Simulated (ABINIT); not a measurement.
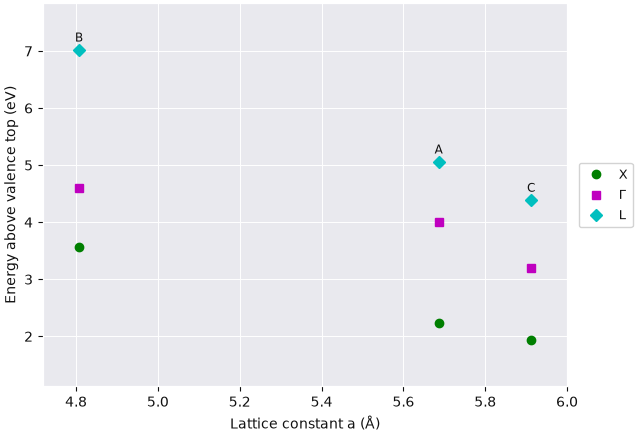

Lowest conduction level at each named k point, counted from the valence-band top at Γ, for three rocksalt crystals against the lattice constant, each in its database cell. All by ABINIT with PBEsol, without spin-orbit coupling, no moments; potentials: PseudoDojo NC SR PBEsol v0.4.1 standard.

> Which letter is which compound? They are CaS, CaO and CaSe.

A is CaS; B is CaO; C is CaSe.

> How does the value at Γ change from O to Se?

CaO 4.59, CaS 4.00 and CaSe 3.19 eV: it falls at each step to the heavier element.

> With the valence top at Γ, which of these have their lowest conduction level there too?

Not one of them; CaO has it at X, CaS has it at X and CaSe has it at X.

```csv
compound,a (Å),k mesh,X (eV),Γ (eV),L (eV)
CaO,4.807,10×10×10,3.56,4.59,7.02
CaS,5.686,8×8×8,2.23,4.00,5.06
CaSe,5.912,8×8×8,1.94,3.19,4.39
```

LDA, GGA and most meta-GGA functionals understate gaps. CaO: the cell is a database's computed one. CaSe: spin-orbit coupling is left out, which matters for Se. The cells aren't all at rest for this functional, so they lie at different pressures.

Timing: 3 timed runs behind this (PBEsol single point; inputs of 2 atoms) took 6.5 to 15 s of wall time each, on 4 MPI ranks of various AMD EPYC, Arm Neoverse and Intel Xeon processors. Launch command: `mpirun --bind-to none -np 4 abinit run.abi > log 2>&1`. The hosts were shared, so the times are rough.
